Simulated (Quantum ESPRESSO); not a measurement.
**A series of single points on Pr**

System: Pr (Im-3m, 1 atom in the cell).
Method: Kohn-Sham DFT of a periodic cell, rev-vdW-DF2, SSSP 1.3 efficiency PBE, spin-polarised (Quantum ESPRESSO 7.5).

The 7 runs differ only in the geometry, by an even scaling of the cell at fixed fractional positions. The structure derives from a Materials Project entry.

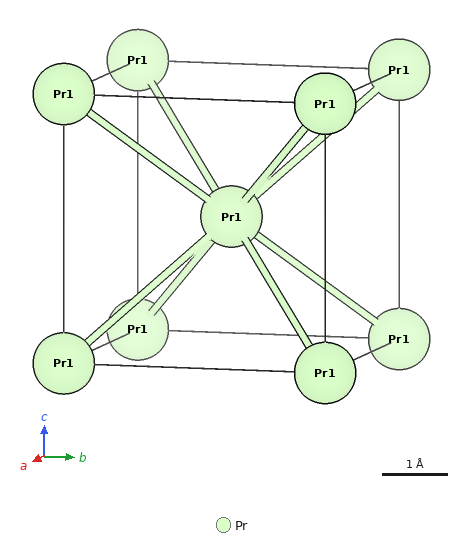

Figure 1. The structure of run 4 (ball-and-stick view of the cell 2 times as large as that of the calculation, set on its symmetry axes, seen slightly off an axis; atoms are numbered from 1 in the order of the input).

**Input of run 4**
```
&CONTROL
  calculation = 'scf'
  prefix = 'pwscf'
  outdir = './tmp'
  pseudo_dir = './pseudo'
  tprnfor = .true.
  tstress = .true.
  disk_io = 'nowf'
/
&SYSTEM
  ibrav = 0
  nat = 1
  ntyp = 1
  ecutwfc = 55
  ecutrho = 440
  nbnd = 15
  input_dft = 'vdw-df2-b86r'
  occupations = 'smearing'
  smearing = 'fd'
  degauss = 0.00367493
  nspin = 2
  starting_magnetization(1) = 0.1538
/
&ELECTRONS
  conv_thr = 2d-10
  electron_maxstep = 120
  mixing_beta = 0.3
/
ATOMIC_SPECIES
Pr   140.9077 Pr.paw.z_13.atompaw.wentzcovitch.v1.2.upf
CELL_PARAMETERS angstrom
  -2.0973721543    2.0973721543    2.0973721543
   2.0973721543   -2.0973721543    2.0973721543
   2.0973721543    2.0973721543   -2.0973721543
ATOMIC_POSITIONS crystal
Pr     0.0000000000    0.0000000000    0.0000000000
K_POINTS automatic
9 9 9 0 0 0
```

Command:
```bash
OMP_NUM_THREADS=1 pw.x -in pw.in > pw.out
```

Run 5 differs from it as follows:
```diff
-  -2.0973721543    2.0973721543    2.0973721543
-   2.0973721543   -2.0973721543    2.0973721543
-   2.0973721543    2.0973721543   -2.0973721543
+  -2.1112624409    2.1112624409    2.1112624409
+   2.1112624409   -2.1112624409    2.1112624409
+   2.1112624409    2.1112624409   -2.1112624409
```

**Results, with one run withheld**

| run | volume per atom (Å³) | free energy per atom, from the lowest run given (meV) | pressure (GPa) |
| --- | --- | --- | --- |
| 1 | 34.691 | 0.00 | −4.37 |
| 2 | 35.429 | 20.68 | −4.62 |
| 3 | 36.167 | 42.42 | −4.82 |
| 4 | 36.905 | 65.12 | −5.03 |
| 5 | 37.643 | ? | ? |
| 6 | 38.381 | 113.01 | −5.37 |
| 7 | 39.119 | 138.05 | −5.51 |

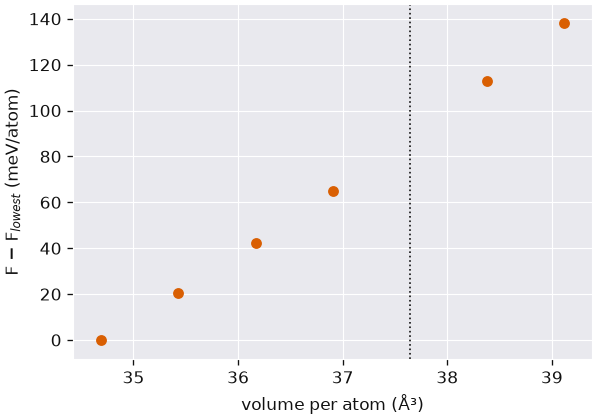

Figure 2. Free energy per atom of the runs given; the dotted line marks run 5.

Estimate the energy of run 5 from the others.

A cubic polynomial in V^(−2/3) (the Birch–Murnaghan form), fitted to the 6 runs given, misses them by under 0.01 meV per atom. With x = V^(−2/3) − 0.09051 Å⁻², it reads F = 59.481 − 18909 x + 5.6201e+05 x² − 3.1774e+06 x³ (meV per atom). At run 5 it gives 88.68 meV per atom, and the run itself gives 88.67. The slope of the fit gives a pressure −dF/dV of −5.20 GPa there, and the run prints −5.21 GPa. The fit has no minimum inside this range.

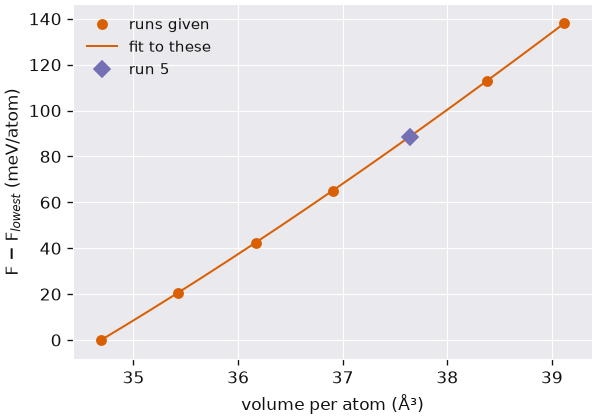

Figure 3. The fit and the withheld run.

**Some lines of the output (run 5)**
```
[...]
     total energy              =    -505.55546740 Ry
     total energy              =    -505.55556797 Ry
     total energy              =    -505.55569004 Ry
     total energy              =    -505.55575919 Ry
     total energy              =    -505.55577014 Ry
     total energy              =    -505.55577041 Ry
     total energy              =    -505.55577287 Ry
     total energy              =    -505.55577294 Ry
     total energy              =    -505.55577338 Ry
     the Fermi energy is    10.4813 ev
!    total energy              =    -505.55577339 Ry
     The total energy is F=E-TS. E is the sum of the following terms:
     Computing stress (Cartesian axis) and pressure
          total   stress  (Ry/bohr**3)                   (kbar)     P=      -52.15
```

Notes: Further notes kept with the run: potentials made for another functional. Points of doubt noted for this run: potentials made for another functional.

Run times: 7 timed runs behind this (rev-vdW-DF2 single point) needed 2.5 to 3.4 min of wall time each (median 3 min), on one thread of Arm Neoverse V1. The hosts were shared, so the times are rough.
